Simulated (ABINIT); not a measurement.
Single-point calculation, with input and output: Ge

The run: single-point calculation of Ge (I4₁/amd, 2 atoms in the cell). Method and program: Kohn-Sham DFT of a periodic cell, PBE0, SG15 NC PBE v1.2, no spin polarisation (ABINIT 10.8.3).

The structure derives from a Materials Project entry.

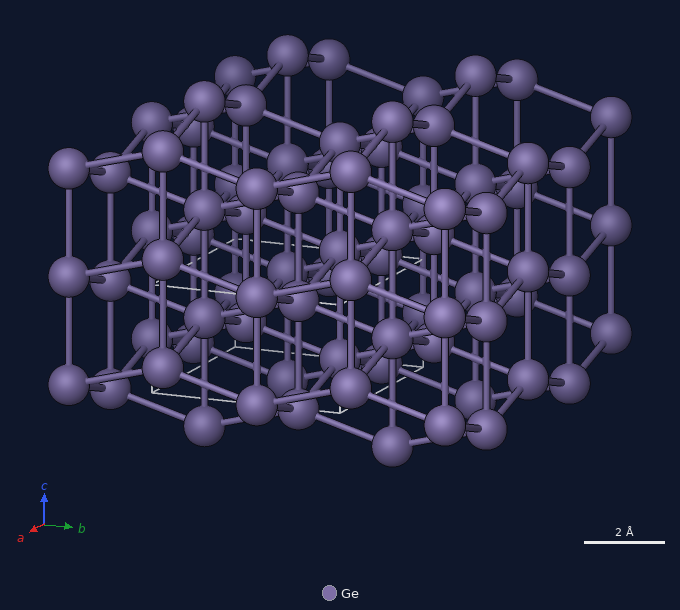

**Figure 1.** The structure (ball-and-stick view of the cell 2 times as large as that of the calculation, set on its symmetry axes, repeated 2 × 2 × 3, seen slightly off an axis). Near neighbours in the crystal (not all of them lie inside the picture): Ge has 6 Ge at 2.67 to 2.79 Å.

Summary

- outcome: converged
- space group (tolerance 0.01 Å): I4₁/amd (141)
- electrons treated: 28
- free energy: −3831.4432 eV
- Fermi energy: 4.494 eV
- gap on the k-point mesh: none (metallic)
- pressure: −6.96 GPa
- largest force (length of the vector): under 0.001 eV/Å
- hardware: 4 threads of Arm Neoverse V1, 24 GiB of memory available, shared host
- wall time: 5.7 min (CPU time 23 min)
- peak memory: 0.28 GiB

Notes

Points of doubt noted for this run: coarse exchange mesh. The k-point mesh may be coarse for a cell of this size, so the results may not be converged.

The input
```
# Pseudopotentials
pp_dirpath "./"
pseudos "Ge_ONCV_PBE-1.2.upf"

# Structure
acell 3*1.0 Angstrom
rprim
    -2.5744897190     2.5744897190     1.3974126432
     2.5744897190    -2.5744897190     1.3974126432
     2.5744897190     2.5744897190    -1.3974126432
ntypat 1
znucl 32
natom 2
typat 1 1
xred
     0.5000000000     0.5000000000     0.0000000000
     0.2500000000     0.7500000000     0.5000000000

# Plane-wave basis
ecut 22.0

# k points
kptopt 1
ngkpt 3 3 3
nshiftk 1
shiftk 0.0 0.0 0.0

# Exchange and correlation
ixc 41
hyb_mixing 0.25

# Bands and occupations
nband 18
occopt 3
tsmear 0.00183747

# SCF cycle
nstep 60
toldfe 1.0e-7

# Output
iomode 3
prtwf 0
prteig 0
prtebands 0
enunit 1
prtvol 2
prtden 1
prtvha 1
prtvclmb 1
prtpot 1
prtelf 1
```

Launched with:
```bash
mpirun --bind-to none -np 4 abinit run.abi > log 2>&1
```

Output
```
.Version 10.8.3 of ABINIT
 Symmetries : space group I4_1/a m d (#141); Bravais tI (body-center tetrag.)
================================================================================
 Values of the parameters that define the memory need of the present run
     intxc =       0    ionmov =       0      iscf =       7    lmnmax =       6
     lnmax =       6     mgfft =      32  mpssoang =       3    mqgrid =    3001
     natom =       2  nloc_mem =       1    nspden =       1   nspinor =       1
    nsppol =       1      nsym =      16    n1xccc =       0    ntypat =       1
    occopt =       3   xclevel =       2
       mpw =        1253          nfft =       32768          nkpt =           6
================================================================================
================================================================================

--------------------------------------------------------------------------------
------------- Echo of variables that govern the present computation ------------
--------------------------------------------------------------------------------
 -outvars: echo values of preprocessed input variables --------
            acell      1.8897261259E+00  1.8897261259E+00  1.8897261259E+00 Bohr
              amu      7.26100000E+01
             ecut      2.20000000E+01 Hartree
           enunit           1
   hyb_mixing          2.5000000000E-01
              ixc          41
         kptrlatt        3    0    0      0    3    0      0    0    3
          kptrlen      1.58443631E+01
            natom           2
            nband          18
          nbandhf          18
            ngfft          32      32      32
             nkpt           6
           nkpthf          27
            nstep          60
             nsym          16
           ntypat           1
           occopt           3
        prtebands           0
           prteig           0
           prtelf           1
           prtpot           1
         prtvclmb           1
           prtvha           1
           prtvol           2
            prtwf           0
            rprim     -2.5744897190E+00  2.5744897190E+00  1.3974126432E+00
                       2.5744897190E+00 -2.5744897190E+00  1.3974126432E+00
                       2.5744897190E+00  2.5744897190E+00 -1.3974126432E+00
          spgroup         141
           toldfe      1.00000000E-07 Hartree
           tsmear      1.83747000E-03 Hartree
            typat      1  1
          usefock           1
           xangst     -4.4950674966E-18 -4.4950674966E-18  1.3974126432E+00
                       2.5744897190E+00  9.2089001166E-17  6.9870632160E-01
            xcart     -8.4944464861E-18 -8.4944464861E-18  2.6407271805E+00
                       4.8650804829E+00  1.7402299141E-16  1.3203635903E+00
             xred      5.0000000000E-01  5.0000000000E-01 -1.7460032811E-18
                       2.5000000000E-01  7.5000000000E-01  5.0000000000E-01
            znucl       32.00000

================================================================================

 chkinp: Checking input parameters for consistency.

================================================================================
== DATASET  1 ==================================================================

--- !DatasetInfo
iteration_state: {dtset: 1, }
dimensions: {natom: 2, nkpt: 6, mband: 18, nsppol: 1, nspinor: 1, nspden: 1, mpw: 1253, }
cutoff_energies: {ecut:  22.0, pawecutdg:  -1.0, }
electrons: {nelect:   2.80000000E+01, charge:   0.00000000E+00, occopt:   3.00000000E+00, tsmear:   1.83747000E-03, }
meta: {optdriver: 0, ionmov: 0, optcell: 0, iscf: 7, paral_kgb: 0, }
...

 Exchange-correlation functional for the present dataset will be:
  PBE0 with alpha=0.25

 Real(R)+Recip(G) space primitive vectors, cartesian coordinates (Bohr,Bohr^-1):
 R(1)= -4.8650805  4.8650805  2.6407272  G(1)=  0.0000000  0.1027732  0.1893418
 R(2)=  4.8650805 -4.8650805  2.6407272  G(2)=  0.1027732  0.0000000  0.1893418
 R(3)=  4.8650805  4.8650805 -2.6407272  G(3)=  0.1027732  0.1027732  0.0000000
 Unit cell volume ucvol=  2.5001357E+02 bohr^3
 Angles (23,13,12)=  9.73769836E+01  9.73769836E+01  1.38005201E+02 degrees

 getcut: wavevector=  0.0000  0.0000  0.0000  ngfft=  32  32  32
         ecut(hartree)=     22.000   => boxcut(ratio)=   2.05660

--- Pseudopotential description ------------------------------------------------
- pspini: atom type   1  psp file is ./Ge_ONCV_PBE-1.2.upf
12 -101130 2 -1 602                           pspcod,pspxc,lmax,lloc,mmax
     nproj     2     2     2

   2.53328162E+03                                ecore*ucvol(ha*bohr**3)
--------------------------------------------------------------------------------

================================================================================

--- !BeginCycle
iteration_state: {dtset: 1, }
solver: {iscf: 7, nstep: 60, nline: 4, wfoptalg: 0, }
tolerances: {toldfe: 1.00E-07, }
...

     iter   Etot(hartree)      deltaE(h)  residm     vres2
 ETOT  1  -136.25495241712    -1.363E+02 7.062E-01 1.240E+02
 ETOT  2  -140.73430558873    -4.479E+00 9.067E-04 7.267E+01
 ETOT  3  -140.79654590922    -6.224E-02 1.622E-03 2.084E+01
 ETOT  4  -140.80064962404    -4.104E-03 6.214E-04 7.353E+00
 ETOT  5  -140.80274726098    -2.098E-03 2.291E-04 1.163E-01
 ETOT  6  -140.80294638374    -1.991E-04 1.296E-04 1.157E-02
 ETOT  7  -140.80294726824    -8.845E-07 2.960E-05 1.279E-04
 ETOT  8  -140.80294372234     3.546E-06 1.823E-05 2.152E-04
 ETOT  9  -140.80294213064     1.592E-06 3.686E-06 4.020E-05
 ETOT 10  -140.80294147881     6.518E-07 4.749E-06 7.554E-08
 ETOT 11  -140.80294121061     2.682E-07 2.709E-06 3.128E-07
 ETOT 12  -140.80294109994     1.107E-07 2.426E-06 1.149E-10
 ETOT 13  -140.80294105370     4.624E-08 1.752E-06 8.757E-09
 ETOT 14  -140.80294103415     1.955E-08 1.778E-06 3.323E-10

 At SCF step   14, etot is converged :
  for the second time, diff in etot=  1.955E-08 < toldfe=  1.000E-07

 Compute ELF
--------------------------------------------------------------------------------

 Compute kinetic energy density

 Compute gradient of the electron density
 Electron Localization Function (ELF) [min:0;max:1]
)     Maximum=    6.9157E-01  at reduced coord.    0.3750    0.6250    0.7500
)     Minimum=    8.3723E-07  at reduced coord.    0.5000    0.5000    0.0000
   Integrated=    7.5873E+01

--------------------------------------------------------------------------------
 End of ELF section

 Cartesian components of stress tensor (hartree/bohr^3)
  sigma(1 1)=  4.15942755E-04  sigma(3 2)=  0.00000000E+00
  sigma(2 2)=  4.15942755E-04  sigma(3 1)=  0.00000000E+00
  sigma(3 3)= -1.22670575E-04  sigma(2 1)=  0.00000000E+00

--- !ResultsGS
iteration_state: {dtset: 1, }
comment   : Summary of ground state results
lattice_vectors:
- [ -4.8650805,   4.8650805,   2.6407272, ]
- [  4.8650805,  -4.8650805,   2.6407272, ]
- [  4.8650805,   4.8650805,  -2.6407272, ]
lattice_lengths: [   7.36963,    7.36963,    7.36963, ]
lattice_angles: [ 97.377,  97.377, 138.005, ] # degrees, (23, 13, 12)
lattice_volume:   2.5001357E+02
convergence: {deltae:  1.955E-08, res2:  3.323E-10, residm:  1.778E-06, diffor: null, }
etotal    :  -1.40802941E+02
entropy   :   0.00000000E+00
fermie    :   1.65157156E-01
cartesian_stress_tensor: # hartree/bohr^3
- [  4.15942755E-04,   0.00000000E+00,   0.00000000E+00, ]
- [  0.00000000E+00,   4.15942755E-04,   0.00000000E+00, ]
- [  0.00000000E+00,   0.00000000E+00,  -1.22670575E-04, ]
pressure_GPa:  -6.9553E+00
xred      :
- [  5.0000E-01,   5.0000E-01,  -1.7460E-18, Ge]
- [  2.5000E-01,   7.5000E-01,   5.0000E-01, Ge]
cartesian_forces: # hartree/bohr
- [ -1.45122062E-29,  -1.61336817E-29,   2.00148206E-29, ]
- [  1.45122062E-29,   1.61336817E-29,  -2.00148206E-29, ]
force_length_stats: {min:   2.95210578E-29, max:   2.95210578E-29, mean:   2.95210578E-29, }
...

 Integrated electronic density in atomic spheres:
 ------------------------------------------------
 Atom  Sphere_radius  Integrated_density
    1        2.00000         11.45899260
    2        2.00000         11.45899260
================================================================================

 ----iterations are completed or convergence reached----

 Mean square residual over all n,k,spin=   17.760E-09; max=  17.782E-07
   0.0000  0.0000  0.0000    1  1.77821E-06 kpt; spin; max resid(k); each band:
  5.75E-15 6.15E-15 3.17E-14 4.23E-14 8.81E-16 8.70E-16 2.48E-15 1.98E-15
  8.93E-16 7.40E-16 7.58E-15 3.25E-14 1.96E-15 1.23E-15 4.34E-14 5.95E-14
  1.13E-07 1.78E-06
   0.3333  0.0000  0.0000    1  9.53695E-14 kpt; spin; max resid(k); each band:
  6.33E-15 3.30E-14 8.72E-15 1.37E-14 4.06E-15 3.18E-15 1.12E-14 1.50E-14
  8.78E-16 5.52E-15 2.24E-14 2.60E-14 1.04E-14 7.55E-14 9.54E-14 2.66E-14
  3.45E-14 1.49E-14
   0.3333  0.3333  0.0000    1  4.68221E-14 kpt; spin; max resid(k); each band:
  1.50E-14 4.24E-15 1.54E-14 4.03E-15 1.43E-14 1.66E-14 7.82E-15 6.73E-15
  1.40E-14 8.64E-15 2.19E-14 2.04E-14 3.12E-14 3.23E-14 4.68E-14 2.82E-14
  2.20E-14 2.25E-14
  -0.3333  0.3333  0.0000    1  2.45935E-08 kpt; spin; max resid(k); each band:
  1.70E-14 2.44E-14 1.51E-14 9.06E-15 5.37E-15 7.56E-15 4.17E-15 5.77E-15
  3.26E-15 9.52E-15 1.39E-14 1.94E-14 1.42E-14 2.90E-14 2.21E-14 2.20E-14
  2.08E-09 2.46E-08
  -0.3333  0.3333  0.3333    1  1.50676E-11 kpt; spin; max resid(k); each band:
  1.60E-14 2.79E-14 1.96E-14 3.12E-15 1.89E-14 4.65E-15 1.27E-15 2.62E-15
  8.60E-15 1.23E-14 2.02E-14 3.61E-14 2.59E-15 2.23E-14 2.39E-14 1.81E-14
  2.09E-14 1.51E-11
  -0.3333 -0.3333  0.3333    1  4.40741E-14 kpt; spin; max resid(k); each band:
  4.66E-15 2.91E-14 2.80E-14 7.36E-15 7.19E-16 2.74E-15 2.83E-15 1.59E-14
  6.19E-16 1.77E-14 1.29E-14 3.20E-14 1.45E-14 2.58E-14 1.65E-14 1.83E-14
  3.29E-14 4.41E-14
 reduced coordinates (array xred) for    2 atoms
       0.500000000000      0.500000000000     -0.000000000000
       0.250000000000      0.750000000000      0.500000000000
 rms dE/dt=  1.2788E-28; max dE/dt=  2.5244E-28; dE/dt below (all hartree)
    1      -0.000000000000     -0.000000000000      0.000000000000
    2       0.000000000000      0.000000000000     -0.000000000000

 cartesian coordinates (angstrom) at end:
    1     -0.00000000000000    -0.00000000000000     1.39741264320000
    2      2.57448971900000     0.00000000000000     0.69870632160000

 cartesian forces (hartree/bohr) at end:
    1     -0.00000000000000    -0.00000000000000     0.00000000000000
    2      0.00000000000000     0.00000000000000    -0.00000000000000
 frms,max,avg= 1.7043991E-29 2.0014821E-29   0.000E+00  0.000E+00  0.000E+00 h/b

 cartesian forces (eV/Angstrom) at end:
    1     -0.00000000000000    -0.00000000000000     0.00000000000000
    2      0.00000000000000     0.00000000000000    -0.00000000000000
 frms,max,avg= 8.7643724E-28 1.0292035E-27   0.000E+00  0.000E+00  0.000E+00 e/A
 length scales=  1.889726125908  1.889726125908  1.889726125908 bohr
              =  1.000000000000  1.000000000000  1.000000000000 angstroms
 Fermi (or HOMO) energy (eV) =   4.49416   Average Vxc (eV)=  -9.00908
 Eigenvalues (   eV  ) for nkpt=   6  k points:
 kpt#   1, nband= 18, wtk=  0.03704, kpt=  0.0000  0.0000  0.0000 (reduced coord)
 -21.99004  -21.94482  -21.89049  -21.88852  -21.75192  -21.75192  -21.74541  -21.74541
 -21.64771  -21.58497  -11.39531   -0.45302    0.82038    0.82038    8.59529   12.79568
  12.79645   13.38479
 kpt#   2, nband= 18, wtk=  0.29630, kpt=  0.3333  0.0000  0.0000 (reduced coord)
 -21.94394  -21.85409  -21.84898  -21.83836  -21.80990  -21.77723  -21.73987  -21.71024
 -21.67651  -21.61834   -8.20934   -1.64024    1.49060    1.93702    4.86731    7.68470
   9.15794    9.68760
 kpt#   3, nband= 18, wtk=  0.29630, kpt=  0.3333  0.3333  0.0000 (reduced coord)
 -21.92196  -21.88141  -21.85352  -21.83505  -21.78208  -21.74120  -21.72852  -21.72655
 -21.69964  -21.65511   -5.79772   -5.58930   -0.04991    2.89204    4.54924    6.00427
  11.52843   11.81266
 kpt#   4, nband= 18, wtk=  0.14815, kpt= -0.3333  0.3333  0.0000 (reduced coord)
 -21.94956  -21.92316  -21.91933  -21.82262  -21.79052  -21.73223  -21.72490  -21.71460
 -21.69003  -21.63740   -9.80761   -5.80277    2.49608    5.01347    7.41186    8.90295
  12.84273   13.00832
 kpt#   5, nband= 18, wtk=  0.14815, kpt= -0.3333  0.3333  0.3333 (reduced coord)
 -21.94895  -21.93626  -21.86091  -21.78738  -21.76679  -21.74561  -21.74461  -21.71700
 -21.71137  -21.69228   -8.50437   -5.55028   -2.35416    0.88794   11.26116   11.86535
  12.44711   15.02736
 kpt#   6, nband= 18, wtk=  0.07407, kpt= -0.3333 -0.3333  0.3333 (reduced coord)
 -21.90513  -21.83334  -21.83334  -21.83009  -21.79201  -21.78064  -21.78064  -21.71125
 -21.69454  -21.65980   -4.74541   -3.89592   -0.64702   -0.64702   -0.37699    9.21209
  12.30847   12.30847
 Total charge density [el/Bohr^3]
)     Maximum=    1.0842E+00  at reduced coord.    0.6250    0.5625    0.9375
)Next maximum=    1.0842E+00  at reduced coord.    0.3125    0.3750    0.9375
)     Minimum=    7.2121E-04  at reduced coord.    0.5000    0.5000    0.0000
)Next minimum=    7.2121E-04  at reduced coord.    0.2500    0.7500    0.5000
   Integrated=    2.8000E+01

--- !EnergyTerms
iteration_state     : {dtset: 1, }
comment             : Components of total free energy in Hartree
kinetic             :  9.06409687993063E+01
hartree             :  2.94728737554460E+01
xc                  : -1.33522670471229E+01
Ewald energy        : -1.12041434475246E+02
psp_core            :  1.01325763782729E+01
local_psp           : -7.29777577309525E+01
non_local_psp+x     : -7.26772836319468E+01
internal            : -1.40802323952243E+02
'-kT*entropy'       : -6.17081908913928E-04
total_energy        : -1.40802941034152E+02
...

--- !EnergyTermsDC
iteration_state     : {dtset: 1, }
comment             : '"Double-counting" decomposition of free energy'
band_energy         : -1.67086714182959E+01
Ewald energy        : -1.12041434475246E+02
psp_core            :  1.01325763782729E+01
xc_dc               : -2.21848000196117E+01
internal            : -1.40802329534881E+02
'-kT*entropy'       : -6.17081908913928E-04
total_energy_dc     : -1.40802946616790E+02
...

 Cartesian components of stress tensor (hartree/bohr^3)
  sigma(1 1)=  4.15942755E-04  sigma(3 2)=  0.00000000E+00
  sigma(2 2)=  4.15942755E-04  sigma(3 1)=  0.00000000E+00
  sigma(3 3)= -1.22670575E-04  sigma(2 1)=  0.00000000E+00

-Cartesian components of stress tensor (GPa)         [Pressure= -6.9553E+00 GPa]
- sigma(1 1)=  1.22374583E+01  sigma(3 2)=  0.00000000E+00
- sigma(2 2)=  1.22374583E+01  sigma(3 1)=  0.00000000E+00
- sigma(3 3)= -3.60909293E+00  sigma(2 1)=  0.00000000E+00

== END DATASET(S) ==============================================================
================================================================================

 -outvars: echo values of variables after computation  --------
            acell      1.8897261259E+00  1.8897261259E+00  1.8897261259E+00 Bohr
           etotal     -1.4080294103E+02
            fcart     -1.4512206173E-29 -1.6133681723E-29  2.0014820554E-29
                       1.4512206173E-29  1.6133681723E-29 -2.0014820554E-29
            rprim     -2.5744897190E+00  2.5744897190E+00  1.3974126432E+00
                       2.5744897190E+00 -2.5744897190E+00  1.3974126432E+00
                       2.5744897190E+00  2.5744897190E+00 -1.3974126432E+00
           strten      4.1594275483E-04  4.1594275483E-04 -1.2267057544E-04
                       0.0000000000E+00  0.0000000000E+00  0.0000000000E+00
           xangst     -4.4950674966E-18 -4.4950674966E-18  1.3974126432E+00
                       2.5744897190E+00  9.2089001166E-17  6.9870632160E-01
             xred      5.0000000000E-01  5.0000000000E-01 -1.7460032811E-18
                       2.5000000000E-01  7.5000000000E-01  5.0000000000E-01
 Calculation completed.
```
